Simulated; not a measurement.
```
Cd Se Te
1.0
     6.62004    6.62004    6.62004
    -6.62004    6.62004   -6.62004
    -6.62004   -6.62004    6.62004
Cd Se Te
16 1 15
Direct
  0.01202 0.00000 0.00000
  0.00105 0.75105 0.25166
  0.25000 0.76202 0.00000
  0.99834 0.49938 0.49938
  0.25000 0.50062 0.24895
  0.49895 0.50062 0.00000
  0.00105 0.25166 0.75105
  0.25000 0.24895 0.50062
  0.48798 0.23798 0.23798
  0.75062 0.24895 0.00000
  0.25000 0.00000 0.76202
  0.49895 0.00000 0.50062
  0.75062 0.00000 0.24895
  0.50166 0.75105 0.75105
  0.74938 0.74834 0.49938
  0.74938 0.49938 0.74834
  0.25000 0.00000 0.00000
  0.25000 0.75086 0.24773
  0.49773 0.75086 0.00000
  0.25000 0.50000 0.50000
  0.49914 0.49687 0.24914
  0.75000 0.50000 0.00000
  0.25000 0.24773 0.75086
  0.49914 0.24914 0.49687
  0.74687 0.24914 0.24914
  0.00086 0.24773 0.00000
  0.49773 0.00000 0.75086
  0.75000 0.00000 0.50000
  0.00086 0.00000 0.24773
  0.75313 0.75227 0.75227
  0.00227 0.75227 0.50313
  0.00227 0.50313 0.75227
```

The calculation used an electronic-structure code, DFT PBE, scalar-relativistic, plane waves, PAW.

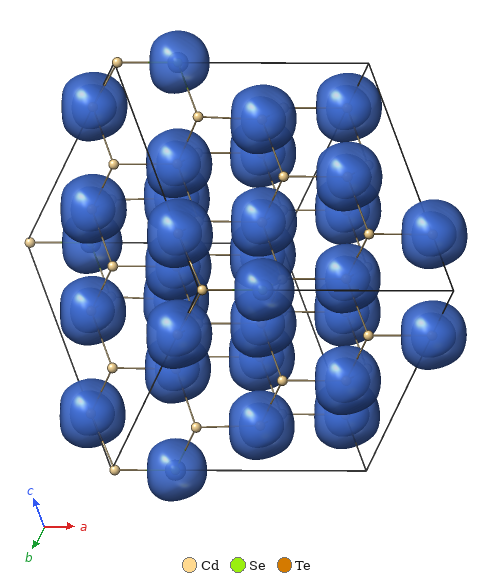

Cd$_{16}$Te$_{15}$Se (cell with a defect). Isosurface of the ELF at 0.55 (blue), seen at an oblique angle. Only the valence region is drawn (cores and ρ < 0.01 e/Å³ removed). Sticks mark near contacts.

Identify the bonds, lone pairs and shells in this picture.

The surface consists of one region wrapped around Se (its valence shell) and 15 regions wrapped around Te (the valence shell of each), counted in one cell of 32 atoms. Any copies at cell faces, edges or corners count once. Profiles from the grid: Cd–Se (2.73 Å): the ELF is about 0.40 at the midpoint and 0.15 at its lowest between the atoms. Cd–Te (2.87 Å): the ELF is about 0.50 at the midpoint and 0.15 at its lowest between the atoms.

Does the calculation make it a metal, or give it a gap?

It is gapped, with a Kohn–Sham gap of 2.0 eV at the computed k-points (the band edges may lie off the mesh, which would make the gap smaller).

The PBE relaxation behind this (32 atoms in its input) took 1.9 min on 8 threads of Arm Neoverse V1, with a peak memory of 3.9 GiB. Command: `dft run input.yaml --threads 8 --pin off --max-ram 16384MiB --backend cpu --events-out ev --progress --plain --runs-dir out`. The host was shared, so the time is rough. The program was a development build.
